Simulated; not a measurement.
# AlFe: single-point calculation

- system: AlFe (Pm-3m, 2 atoms in the cell)
- method: DFT PBE, scalar-relativistic, plane waves, PAW, spin-polarised

The structure derives from an entry of the Crystallography Open Database. Figures and captions count atoms from 1; the log counts them from 0 in places.

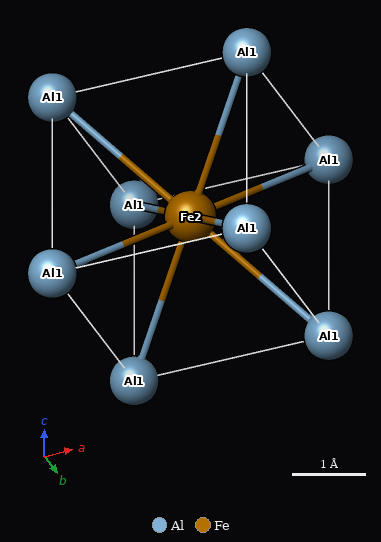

*The input geometry (ball-and-stick view of the cell of the calculation, seen at an oblique angle; atoms are numbered from 1 in the order of the input). An atom can appear more than once, as a periodic image.*

Near neighbours in the periodic cell (some may lie outside the picture): Al has 8 Fe at 2.52 Å; Fe has 8 Al at 2.52 Å.

Key numbers:

| quantity | value |
| --- | --- |
| outcome | converged |
| space group (tolerance 0.01 Å) | Pm-3m (221) |
| electrons treated | 19 |
| free energy | −5018.6217 eV |
| Fermi energy | 13.444 eV |
| gap on the k-point mesh | none (metallic) |
| net moment of the cell | 0.74 μB |
| integrated absolute moment | 0.84 μB |
| pressure | −5.96 GPa |
| largest force (length of the vector) | under 0.001 eV/Å |
| hardware | 1 thread of Arm Neoverse V1, 24 GiB of memory available, shared host |
| wall time | 1.9 s |
| peak memory | 0.26 GiB |

Remarks:

The cell is under a tension of 6.0 GPa at this level, so it is not at its volume of zero pressure.

Input:
```yaml
crystal:
  lattice:
    - [2.91, 0.0, 0.0]
    - [0.0, 2.91, 0.0]
    - [0.0, 0.0, 2.91]
  atoms:
    - { symbol: Al, position: [0.0, 0.0, 0.0] }
    - { symbol: Fe, position: [0.5, 0.5, 0.5], spin: 4.0 }
basis:
  ecutwfc: 420
kpoints:
  mp_grid: { grid: [6, 6, 6] }
hamiltonian:
  xc: pbe
scf:
  occupations: { method: gaussian, width: 0.1 }
  lower_state_search: "off"
output:
  forces: true
  stress: true
  eigenvalues: true
  populations: true
magnetization:
  spin_polarized: true
```

Run as:
```bash
dft run input.yaml --threads 1 --pin off --max-ram 2560MiB --backend cpu --events-out ev --progress --plain --runs-dir out
```

What the program printed:
```
Engine: dft, aarch64-unknown-linux-gnu
Pseudopotentials: kind: paw
Pseudopotential: Al, paw, valence charge 3, recommended cutoff 420 eV (normal), Al.paw
Pseudopotential: Fe, paw, valence charge 16, recommended cutoff 420 eV (normal), Fe.paw
Functional definition: PBE
  parameter kappa = 0.804
  parameter beta = 0.06672455060314922
  exchange = pbe_x(kappa = kappa, mu = beta*pi^2/3)
  correlation = pbe_c(beta = beta)
Crystal: 2 atoms, lattice volume = 24.642 Å³
Basis set: ecut = 420 eV, 461 PW (Γ), exchange–correlation on 40×40×40 points (8 copies of the dense FFT grid, shifted against one another)
Bands: 16, of which v1, the nominal top of the filled ones, is band 10 counted from 1 (9 counted from 0)
Symmetry: 48 space group operations
Space group: Pm-3m (ITA 221), of the structure as read, at distance tolerance 2.9e-5 Å
Magnetic group: BNS 221.92 (UNI 1594), of the structure as read, at distance tolerance 2.9e-5 Å
k-points: 20 of 216
Non-local potential: Al, projectors of the file, l = 0: 2, l = 1: 2, l = 2: 1
Non-local potential: Fe, projectors of the file, l = 0: 3, l = 1: 2, l = 2: 3, l = 3: 1
PAW form: soft (Blöchl's): semilocal exchange-correlation on the pseudo side does not see the compensation charge
PAW one-centre angular grid: Al, 110 points (default); XC on 64 Gauss nodes
PAW one-centre angular grid: Fe, 590 points (default); XC on 64 Gauss nodes
Initial density: superposition of atomic densities (chi_scale 0.1, normalization cell)
Starting moments: Σ|m| = 4 μB on 1 of 2 sites
Initial wavefunctions: pseudopotential atomic-orbital guess
Functional: x = pbe(κ = 0.804, μ = 0.2195149727645171), c = pbe(β = 0.06672455060314922)
iter 1 solved again at ethr=1.49e-3 eV; its pass at ethr=3.10e-3 eV (dr2=2.82e-1 eV) is discarded
SCF iter   1: F=—  HF=-5017.938109 eV  |F-HF|=—  |Δ(HF+E_count)|=         —  Δρ=9.72e-2 (↑9.47e-2 ↓9.72e-2)  dr2=2.82e-1  dr2_m=2.03e0  M=2.338 μB ∫|m|=2.633 μB  β_m=0.30  ethr=1.49e-3  ⟨swp⟩=1.0  Hψ=3826  notcnv=0
Mixer restart at iter 1: flushing history
preconditioner: auto → none  [metal: Δε(μ)=0.012 eV  Ē_g=10.427 eV  σ=0.100 eV  W_gap=0.07  n_scr=6 (ndim 8)  ℏωp=24.8 eV  f_vac=0.000  D(μ)=3.31/eV (n_scr^D=56)  sad-step TF]
spin-set hold released at iteration 1 (the charge has settled, or the pull on large starting moments outlasts its swing): the magnetisation degrees of freedom join the quasi-Newton model from the next iteration; the mixer history was flushed
SCF iter   2: F=—  HF=-5018.110666 eV  |F-HF|=—  |Δ(HF+E_count)|=   1.73e-1  Δρ=8.47e-2 (↑8.47e-2 ↓7.98e-2)  dr2=1.98e-1  dr2_m=1.49e0  M=2.126 μB ∫|m|=2.479 μB  β_m=0.40  ethr=1.48e-3  ⟨swp⟩=2.0  Hψ=885  notcnv=0
SCF iter   3: F=—  HF=-5018.673208 eV  |F-HF|=—  |Δ(HF+E_count)|=   5.63e-1  Δρ=7.88e-2 (↑1.46e-2 ↓7.88e-2)  dr2=1.73e0  dr2_m=2.81e-1  M=1.491 μB ∫|m|=1.899 μB  β_m=0.41  ethr=1.04e-3  ⟨swp⟩=2.6  Hψ=1368  notcnv=0  defer=12
SCF iter   4: F=—  HF=-5018.589103 eV  |F-HF|=—  |Δ(HF+E_count)|=   8.41e-2  Δρ=4.58e-2 (↑4.58e-2 ↓8.13e-3)  dr2=2.94e-1  dr2_m=1.50e-1  M=0.824 μB ∫|m|=1.222 μB  β_m=0.49  ethr=1.04e-3  ⟨swp⟩=3.1  Hψ=1499  notcnv=0  defer=50
SCF iter   5: F=—  HF=-5018.594202 eV  |F-HF|=—  |Δ(HF+E_count)|=   5.10e-3  Δρ=1.37e-2 (↑1.37e-2 ↓7.11e-3)  dr2=3.27e-2  dr2_m=1.77e-2  M=0.712 μB ∫|m|=0.968 μB  β_m=0.70  ethr=1.04e-3  ⟨swp⟩=2.1  Hψ=1026  notcnv=0  defer=52
SCF iter   6: F=—  HF=-5018.613464 eV  |F-HF|=—  |Δ(HF+E_count)|=   1.93e-2  Δρ=1.19e-2 (↑1.19e-2 ↓7.93e-3)  dr2=2.31e-3  dr2_m=2.20e-2  M=0.749 μB ∫|m|=0.927 μB  β_m=0.85  ethr=1.72e-4  ⟨swp⟩=2.5  Hψ=1060  notcnv=0  defer=55
SCF iter   7: F=—  HF=-5018.614929 eV  |F-HF|=—  |Δ(HF+E_count)|=   1.46e-3  Δρ=1.08e-2 (↑1.08e-2 ↓9.65e-3)  dr2=6.42e-4  dr2_m=2.28e-2  M=0.698 μB ∫|m|=0.760 μB  β_m=0.74  ethr=1.22e-5  ⟨swp⟩=2.0  Hψ=1133  notcnv=0  defer=55
SCF iter   8: F=—  HF=-5018.620085 eV  |F-HF|=—  |Δ(HF+E_count)|=   5.16e-3  Δρ=5.41e-3 (↑5.41e-3 ↓5.33e-3)  dr2=1.91e-4  dr2_m=6.34e-3  M=0.726 μB ∫|m|=0.806 μB  β_m=0.87  ethr=3.38e-6  ⟨swp⟩=2.0  Hψ=919  notcnv=0  defer=56
SCF iter   9: F=—  HF=-5018.621689 eV  |F-HF|=—  |Δ(HF+E_count)|=   1.60e-3  Δρ=1.14e-3 (↑7.16e-4 ↓1.14e-3)  dr2=7.55e-5  dr2_m=1.87e-4  M=0.742 μB ∫|m|=0.838 μB  β_m=0.94  ethr=1.01e-6  ⟨swp⟩=2.0  Hψ=860  notcnv=0  defer=56
SCF iter  10: F=—  HF=-5018.621724 eV  |F-HF|=—  |Δ(HF+E_count)|=   3.44e-5  Δρ=2.72e-4 (↑2.72e-4 ↓2.00e-4)  dr2=6.58e-7  dr2_m=1.24e-5  M=0.744 μB ∫|m|=0.843 μB  β_m=0.97  ethr=3.97e-7  ⟨swp⟩=1.4  Hψ=713  notcnv=0  defer=56
SCF iter  11: F=—  HF=-5018.621745 eV  |F-HF|=—  |Δ(HF+E_count)|=   2.14e-5  Δρ=8.20e-5 (↑5.95e-5 ↓8.20e-5)  dr2=2.25e-7  dr2_m=1.08e-6  M=0.744 μB ∫|m|=0.841 μB  β_m=0.98  ethr=3.47e-9  ⟨swp⟩=2.3  Hψ=951  notcnv=0  defer=56
iter 12 did not close the SCF: its close was put off for a magnetic moment that had not settled (scf_convergence_deferred on its scf_iter line)
SCF iter  12: F=-5018.621746 eV  HF=-5018.621746 eV  |F-HF|=1.19e-10  |Δ(HF+E_count)|=   3.80e-7  Δρ=1.34e-5 (↑1.34e-5 ↓4.60e-6)  dr2=1.13e-8  dr2_m=1.79e-8  M=0.744 μB ∫|m|=0.841 μB  β_m=0.99  ethr=5.26e-10  ⟨swp⟩=7.6  Hψ=2546  notcnv=0
SCF iter  13: F=-5018.621746 eV  HF=-5018.621746 eV  |F-HF|=1.24e-9  |Δ(HF+E_count)|=   1.18e-8  Δρ=3.85e-6 (↑1.66e-6 ↓3.85e-6)  dr2=2.01e-9  dr2_m=1.57e-9  M=0.744 μB ∫|m|=0.841 μB  ethr=5.96e-11  ⟨swp⟩=1.9  Hψ=1728  notcnv=0
SCF 1 converged in 13 iterations: F = -5018.621746 eV  dr2 = 2.01e-9
  greatest PAW one-centre occupation: 1.001 electrons in one spin orbital (limit 2), on the Fe atom at site 1 (counted from 0), in its partial waves of l = 1
```

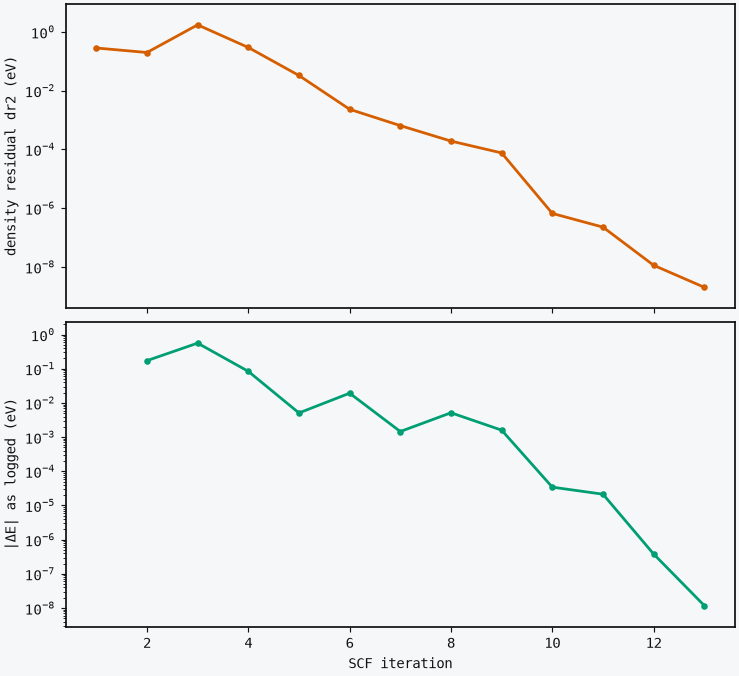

*Convergence of the self-consistent field: density residual dr2 and size of the energy change against the SCF iteration.*

The residual comes down, with one marked jump up, by a factor of about 9, at step 3.

```
SCF converged after 13 iterations
Magnetization: 0.7439 μB (9.8720 up, 9.1280 down)
Absolute magnetization: 0.8410 μB (∫|ρ↑−ρ↓|, with the PAW one-centre terms)
Spin contamination: 0.0091 ħ² per cell (⟨S²⟩ above its minimum at these occupations)
Per-site moments (μB) at R_I (Å): [(-0.0260693182301976, 1.0395552440677456), (0.7722913087417178, 1.0395552440677456)]
Free energy (F): -5018.621746 eV
Harris-Foulkes:  -5018.621746 eV  (|F-HF|=1.24e-9)
Internal energy: -5018.612375 eV  (E = F + TS)
E sigma→0 (E₀):  -5018.617060 eV
Entropy (-TS):   -0.009370 eV (-4.685 meV/atom)
Fermi energy:    13.444273 eV
--- Per-component energies (eV) ---
  E_band       = -258.544267
  E_kinetic    = 379.792209
  E_local      = -2783.603214  (includes V_loc(G=0)·N_el)
  E_nonlocal   = 226.656707
  E_hartree    = 1202.055856
  E_xc         = -159.278676
  E_vxc        = -182.951429  (∫ρ·V_xc dr)
  E_paw        = -1833.474938  (= ΣΔE_a)
  E_vpaw       = -302.554108  (= ΣTr[D̂ρ^β])
  E_aug_tail   = 0.000782  (compensation charges beyond the density's cutoff)
  E_ewald      = -2050.761102
  E_smearing   = -0.009370  (= −TS)
  E_closure    = 0.000000  (closes the sum)
  Σ components = -5018.621746   (vs F -5018.621746, Δ=0.00e0)
--- Forces (eV/Å), atoms counted from 1 ---
  atom   1  Al    -0.00000000     0.00000000     0.00000000
  atom   2  Fe     0.00000000    -0.00000000     0.00000000
  max |Σ_I F_I| component: 1.32e-28 eV/Å
--- Stress (GPa, compression-positive) ---
       -5.960009      -0.000000       0.000000
        0.000000      -5.960009       0.000000
        0.000000       0.000000      -5.960009
  P = ⅓ Tr σ = -5.9600 GPa (-59.600 kbar)
--- Band table (eV; the first three rows and the last of 40) ---
  k-point 0 ↑: bands = ["-73.2679", "-39.3278", "-39.3278", "-39.3278", "3.2375", "11.0797", "11.0797", "13.0056", "13.0056", "13.0056", "19.5705", "19.5705", "19.5705", "22.5699", "22.5699", "28.3120"]
  k-point 1 ↑: bands = ["-73.2670", "-39.3409", "-39.3268", "-39.3268", "3.7431", "10.9713", "11.2178", "12.7469", "12.7469", "13.0338", "16.8748", "20.2672", "20.2672", "22.4572", "24.8190", "30.0661"]
  k-point 2 ↑: bands = ["-73.2650", "-39.3670", "-39.3247", "-39.3247", "5.2061", "9.8445", "11.5135", "12.3048", "12.3048", "13.0909", "14.6906", "22.0440", "22.0440", "22.1829", "26.6630", "27.7073"]
  k-point 19 ↓: bands = ["-72.4030", "-38.5357", "-38.5357", "-38.5357", "10.3974", "10.3974", "10.3974", "14.4116", "14.4116", "16.4159", "16.4159", "16.4159", "17.2955", "19.5847", "19.5847", "19.5847"]
--- Löwdin populations: 2 sites ---
  site symbol       q [e]    m [muB]
     0     Al      3.1650    -0.0508
     1     Fe     15.6714     0.7969
  spilling = 0.008613 (of n_electrons = 19.000000)
```

File populations.tsv:
```
# site	symbol	l	j	q_up	q_dn
# orbitals = lowdin
# n_electrons = 19.000000
# spilling = 0.008613
0	Al	0_3S	-	0.430425	0.450638
0	Al	1_3P	-	1.126640	1.157249
1	Fe	0_3S	-	0.978855	0.979400
1	Fe	0_4S	-	0.245303	0.248291
1	Fe	1_3P	-	2.994592	2.994197
1	Fe	2_3D	-	4.015376	3.215385
```

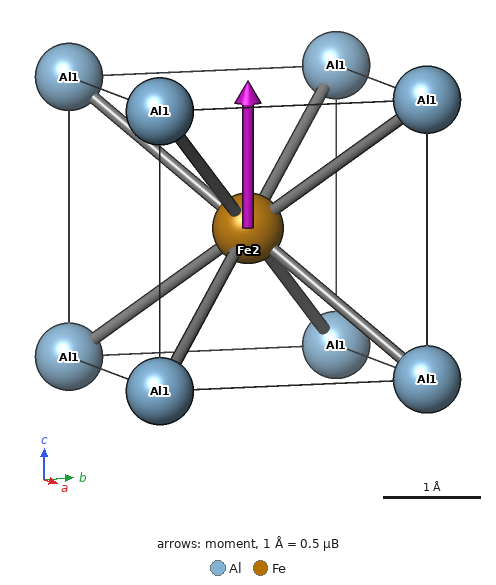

*Magnetic moments of the sites as pink arrows (ball-and-stick view of the cell of the calculation, seen slightly off an axis; atoms are numbered from 1 in the order of the input); small moments hardly show. The run is collinear, so the axis drawn is arbitrary.*

Site moments: Fe2 (0.77 μB). They are counted near the atoms and needn't add up to the moment of the cell.

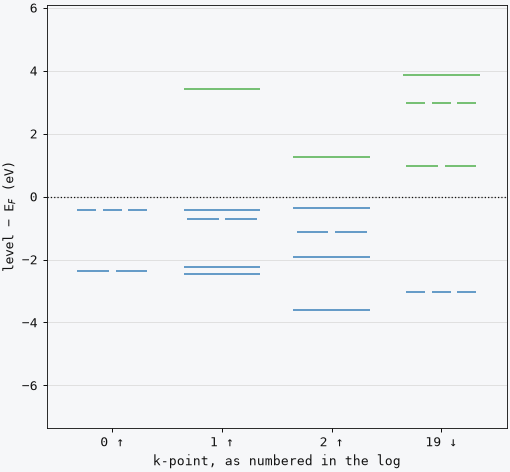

*Kohn–Sham levels near the Fermi level (dotted) at the few k-points that the log prints; levels within 0.02 eV of each other stand side by side.*

The system is metallic on the full mesh.
